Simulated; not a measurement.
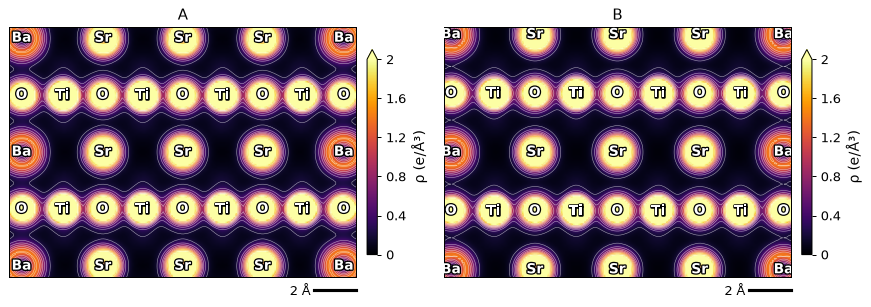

BaSr$_{3}$Ti$_{4}$O$_{12}$. The valence electron density of two cells that differ in size, on the (11̄0) plane of each (indices in the axes of the calculation cell), at one length scale and on one colour scale: B has 12.0 Å³ an atom and A 10.9.

Space group P4/mmm; a cell that goes back to a database of computed crystals (as listed there, or changed since), not necessarily the ambient phase; computed without spin polarisation.

All numbers below come from DFT PBEsol, scalar-relativistic, plane waves, PAW.

What does the compression do to the bonding and the properties?

Answer. From the larger cell to the smaller, the shortest Ba–O contact goes from 2.77 to 2.68 Å, and the density at its midpoint from 0.23 to 0.27 e/Å³; Ti–O goes from 1.93 to 1.88 Å, and the density at its midpoint from 0.75 to 0.85 e/Å³; the pressure goes from 0.0 to 21 GPa; the Kohn–Sham gap goes from 1.8 eV to 2.0 eV.

Timing: of two timed runs behind this (inputs of 20 atoms), the shorter took 2 min of wall time and the longer 2.1 min, on 4 threads of Intel Xeon at 2.5 GHz (Skylake/Cascade Lake). The hosts were shared, and the program was a development build.
